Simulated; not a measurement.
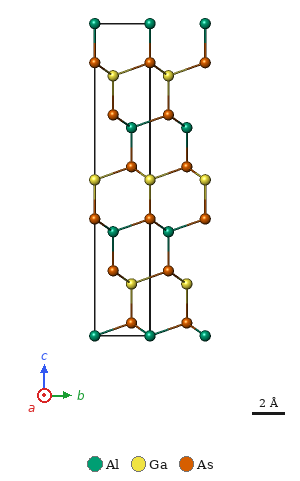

A crystal of AlGaAs$_{2}$ (R3m): the ratio of the cell's length along z to its lengths across, counted as 1 for the reference, is changed at fixed volume (a c/a path), with the atoms kept at their fractional coordinates. x, y and z are the Cartesian axes of the input. The picture shows the reference cell. The picture is a ball-and-stick view of the conventional cell (3 times the calculation's cell), repeated 2 × 2 × 1 with one cell outlined, seen along the a axis. Lengths and directions refer to the drawn axes.

Computed with DFT r2SCAN, scalar-relativistic, plane waves, PAW. Settings: plane-wave cutoff 500 eV; k-point mesh 12 × 12 × 12; occupations gaussian; smearing width 0.05 eV; no spin polarisation. Energies (free energies at the smearing named) are counted from the cell as listed in its source, which wasn't relaxed.

```
CELL_PARAMETERS angstrom
2.00566 1.15797 6.54588
-2.00566 1.15797 6.54588
0.00000 -2.31594 6.54588
ATOMIC_POSITIONS crystal
Al 0.99976 0.99976 0.99976
Ga 0.50013 0.50013 0.50013
As 0.12484 0.12484 0.12484
As 0.62527 0.62527 0.62527
```

Q: Predict the energy profile (the relative ratio: 0.85, 0.92, 0.96, 1.00, 1.10, 1.20).

A:
```tsv
axial ratio over its reference value	energy change (meV/atom)
0.85	229.6
0.92	56.6
0.96	13.2
1.00	0.0
1.10	62.3
1.20	212.7
```

The lowest computed point lies at the relative ratio 1.00 (0.0 meV/atom). The distortion keeps the space group R3m. At the relative ratio 1.20 the cell of the drawing goes a 4.011 → 3.775 Å, b 4.011 → 3.775 Å, c 19.638 → 22.176 Å.

Run times: 6 of the runs behind this (r2SCAN single point; inputs of 4 atoms) needed 41 s to 5 min of wall time each (median 4.2 min), on one thread of AMD EPYC (Zen 3) or Intel Xeon 6975P-C (Granite Rapids). Launch command: `dft run input.yaml --threads 1 --pin off --max-ram 2560MiB --backend cpu --events-out ev --progress --plain --runs-dir out`. The hosts were shared, and the program was a development build.
